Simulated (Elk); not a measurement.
**BeO: a single-point run**

The task is a single-point run on BeO. The structure is shown as the input types it.

Program: Elk 11.2.3 (patched build). Level of theory: DFT, LDA (Perdew-Wang), all-electron APW+lo, Dirac cores, scalar-relativistic bands; ground state. These are calculated values, not measurements.

### 1 The structure to begin with

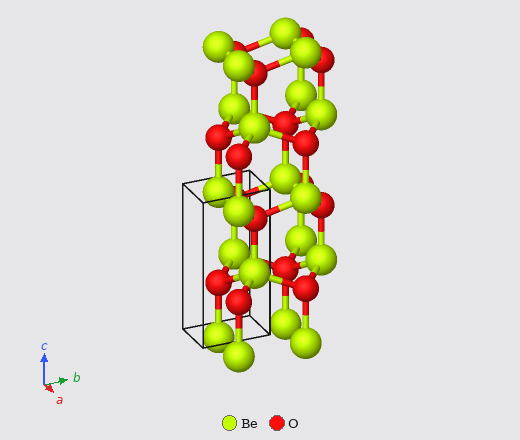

The starting structure, seen slightly off an axis (beryllium green, oxygen red). 2×2×2 cells are drawn. Atoms on the faces are drawn again on the opposite ones.

As a file:

```xyz
4
Lattice="2.6940 0.0000 0.0000 -1.3470 2.3331 0.0000 0.0000 0.0000 4.3930" Properties=species:S:1:pos:R:3 pbc="T T T"
Be    0.0000    1.5554    2.1965
Be    1.3470    0.7777    0.0000
O     0.0000    1.5554    3.8439
O     1.3470    0.7777    1.6474
```

### 2 The calculation

elk.in reads:

```
tasks
  0

xctype
  77

rgkmax
  7.5

gmaxvr
  14.0

lmaxapw
  9

lmaxo
  7

lmaxi
  2

nrmtscf
  1.5

lradstp
  4

nempty
  5

epspot
  1e-06

epsengy
  0.0001

maxscl
  50

swidth
  0.001

sppath
  './'

avec
  5.09092217974 0.00000000000 0.00000000000
  -2.54546108987 4.40886793635 0.00000000000
  0.00000000000 0.00000000000 8.30156686548

atoms
  2
  'Be.in'
  2
  0.333333333333 0.666666666667 0.500000000000   0.000 0.000 0.000
  0.666666666667 0.333333333333 0.000000000000   0.000 0.000 0.000
  'O.in'
  2
  0.333333333333 0.666666666667 0.875000000000   0.000 0.000 0.000
  0.666666666667 0.333333333333 0.375000000000   0.000 0.000 0.000

ngridk
  10 10 6
```

The run is started by

```
OMP_NUM_THREADS=2 elk
```

What it wrote:

```text
┌─────────────────────────────────┐
│ Elk code version 11.2.3 started │
└─────────────────────────────────┘

Error(getxcdata): xctype not defined : 77
```

Run time: 0.02 s. Hardware: 2 threads of Arm Neoverse N1, shared host; peak memory 0.04 GiB.

### 3 What went wrong

The run ended at the input check. Its message: «Error(getxcdata): xctype not defined : 77  »

The functional or method isn't one that the program knows by that name.

The usual advice: use a name that the program defines.

### 4 The mended run

elk.in, as its differences from that of step 2:

```diff
@@ -4,3 +4,3 @@
 xctype
-  77
+  3
 
@@ -37,3 +37,3 @@
 maxscl
-  50
+  150
 
@@ -62,2 +62,2 @@
 ngridk
-  10 10 6
+  8 8 4
```

The run is started by

```
OMP_NUM_THREADS=2 elk
```

The main lines of its log:

```text
┌─────────────────────────┐
│ Elk code version 11.2.3 │
└─────────────────────────┘

All units are atomic (Hartree, Bohr, etc.)

┌─────────────────────────────────────────────────┐
│ Ground-state run starting from atomic densities │
└─────────────────────────────────────────────────┘

Lattice vectors :
   5.090922180       0.000000000       0.000000000
  -2.545461090       4.408867936       0.000000000
   0.000000000       0.000000000       8.301566865

Reciprocal lattice vectors :
   1.234193941      0.7125622039      -0.000000000
   0.000000000       1.425124408       0.000000000
   0.000000000      -0.000000000      0.7568673973

Unit cell volume      :    186.3303582
Brillouin zone volume :    1.331238859

Muffin-tin inner radius fraction :   0.1000000000E-01

Nuclei treated as point charges

Species : 1 (Be)
 parameters loaded from : Be.in
 name : beryllium
 nuclear charge    :   -4.000000000
 electronic charge :    4.000000000
 atomic mass :    16428.20280
[... 161 lines left out ...]
 total energy                :     -179.10816400146

Density of states at Fermi energy :   0.1000003435E-06
 (states/Hartree/unit cell)

Estimated indirect band gap :   0.2774222393
 from k-point 1 to k-point 1
Estimated direct band gap   :   0.2774222393
 at k-point 1

Charges :
 core                        :    8.000000000
 valence                     :    16.00000000
 interstitial                :    5.814024750
 muffin-tins (core leakage)
  species : 1 (Be)
   atom 1                    :    2.445599737     (  0.9218306641E-02)
   atom 2                    :    2.445599737     (  0.9218306641E-02)
  species : 2 (O)
   atom 1                    :    6.647387888     (  0.3178422108E-06)
   atom 2                    :    6.647387888     (  0.3178422108E-06)
 total in muffin-tins        :    18.18597525
 total calculated charge     :    23.98151010
 total charge                :    24.00000000
 error                       :   0.1848990395E-01

┌──────────────────────────────┐
│ Self-consistent loop stopped │
└──────────────────────────────┘

Warning : core states of species 1 leak from the muffin-tin :   0.9218306641E-02

Wrote STATE.OUT
```

It took 99 s on 2 threads of Arm Neoverse N1, shared host; peak memory 0.09 GiB.

### 5 Outcome

```
       quantity                         value
      first try                       refused
          cause  unknown functional or method
     second try      converged, 14 SCF cycles
   total energy                 -4873.7814 eV
gap on the mesh                       7.55 eV
```

**Reading.** The mended input goes through in 14 SCF cycles.
